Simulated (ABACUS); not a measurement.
## Energy of Li$_{2}$Se along an even scaling of the cell

System: Li$_{2}$Se (Fm-3m, 3 atoms in the cell).
Method: Kohn-Sham DFT of a periodic cell, PBEsol, PseudoDojo NC SR 0.4.1 PBEsol standard, no spin polarisation (ABACUS 3.10.1).

The 7 runs differ only in the geometry, by an even scaling of the cell at fixed fractional positions. The structure derives from an entry of the Crystallography Open Database.

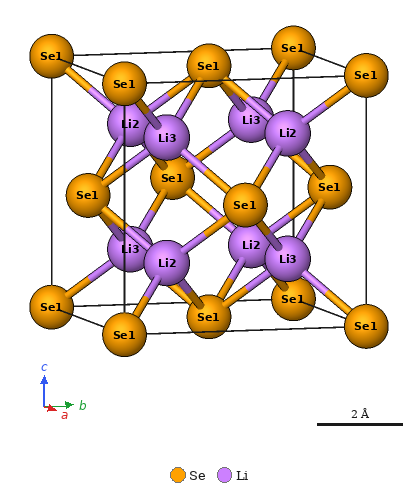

Figure 1. The structure of run 4 (ball-and-stick view of the cell 4 times as large as that of the calculation, set on its symmetry axes, seen slightly off an axis; atoms are numbered from 1 in the order of the input). An atom can appear more than once, as a periodic image.

**Input of run 4**
```
INPUT_PARAMETERS
suffix              Li2Se
calculation         scf
basis_type          pw
pseudo_dir          ./
symmetry            1
dft_functional      pbesol
ecutwfc             87
pseudo_rcut         7
nspin               1
nbands              15
ks_solver           dav
smearing_method     fd
smearing_sigma      0.00367493
scf_thr             1e-08
scf_nmax            100
mixing_type         broyden
mixing_beta         0.7
cal_force           1
cal_stress          1
kpar                4
```

**File STRU of run 4**
```
ATOMIC_SPECIES
Se 78.9710 Se.upf
Li 6.9400 Li.upf

LATTICE_CONSTANT
1.8897261246

LATTICE_VECTORS
0.0000000000 3.0025000000 3.0025000000
3.0025000000 0.0000000000 3.0025000000
3.0025000000 3.0025000000 0.0000000000

ATOMIC_POSITIONS
Direct

Se
0.0
1
0.0000000000 0.0000000000 0.0000000000 1 1 1

Li
0.0
2
0.7500000000 0.7500000000 0.7500000000 1 1 1
0.2500000000 0.2500000000 0.2500000000 1 1 1
```

**File KPT of run 4**
```
K_POINTS
0
Gamma
8 8 8 0 0 0
```

Command:
```bash
OMP_NUM_THREADS=1 mpirun -np 4 abacus > log
```

Run 6 differs from it as follows:
```diff
-0.0000000000 3.0025000000 3.0025000000
-3.0025000000 0.0000000000 3.0025000000
-3.0025000000 3.0025000000 0.0000000000
+0.0000000000 3.0420111100 3.0420111100
+3.0420111100 0.0000000000 3.0420111100
+3.0420111100 3.0420111100 0.0000000000
```

**Results, with one run withheld**

| run | volume per atom (Å³) | free energy per atom, from the lowest run given (meV) | pressure (GPa) | gap on the mesh (eV) |
| --- | --- | --- | --- | --- |
| 1 | 16.962 | 1.78 | 1.18 | 2.79 |
| 2 | 17.323 | 0.03 | 0.37 | 2.81 |
| 3 | 17.684 | 0.00 | −0.35 | 2.83 |
| 4 | 18.045 | 1.53 | −1.01 | 2.84 |
| 5 | 18.406 | 4.46 | −1.60 | 2.86 |
| 6 | 18.767 | ? | ? | ? |
| 7 | 19.128 | 14.04 | −2.63 | 2.89 |

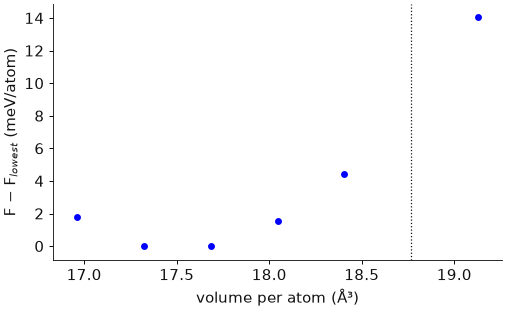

Figure 2. Free energy per atom of the runs given; the dotted line marks run 6.

What should run 6 give?

A cubic polynomial in V^(−2/3) (the Birch–Murnaghan form), fitted to the 6 runs given, misses them by under 0.01 meV per atom. With x = V^(−2/3) − 0.14613 Å⁻², it reads F = 0.7441 − 856.87 x + 1.9702e+05 x² − 1.084e+05 x³ (meV per atom). At run 6 it gives 8.67 meV per atom, and the run itself gives 8.67. The slope of the fit gives a pressure −dF/dV of −2.13 GPa there, and the run prints −2.14 GPa. The fit has its minimum at 17.509 Å³ per atom, where V d²F/dV² gives 35.1 GPa: the bulk modulus at this level, since symmetry fixes the shape and the positions. The gap on the mesh goes, without turning, from 2.79 eV in run 1 to 2.89 eV in run 7; run 6 has 2.87 eV. These are gaps of this functional on this mesh, which can miss the band edges; they aren't the measured gap.

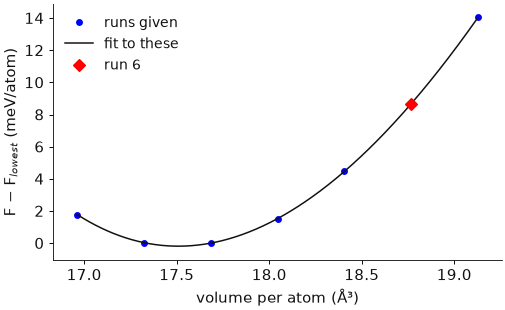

Figure 3. The fit and the withheld run.

**Some lines of the output (run 6)**
```
[...]
                             Volume (A^3) = 56.3004
 E_Fermi        0.3530960777         4.8041185978
 E_Fermi        0.3296693334         4.4853813900
 E_Fermi        0.3220289381         4.3814284789
 E_Fermi        0.3251760984         4.4242477913
 E_Fermi        0.3336463856         4.5394919610
 E_Fermi        0.3337465864         4.5408552627
 E_Fermi        0.3337116245         4.5403795822
 E_KS(sigma->0) -271.1114949199      -3688.6611242083
 E_Fermi        0.3337065037         4.5403099095
 final etot is -3688.6611242 eV
 EFERMI = 4.5403099095 eV
 TOTAL-PRESSURE: -21.409984 KBAR
 !FINAL_ETOT_IS -3688.6611242083185971 eV
```

Time and hardware: 7 timed runs behind this (PBEsol equation of state; inputs of 3 atoms) took 6.8 to 8.6 s of wall time each (median 6.9 s), on 4 MPI ranks of Intel Xeon 6975P-C (Granite Rapids). The hosts were shared with other jobs, which can slow a run.
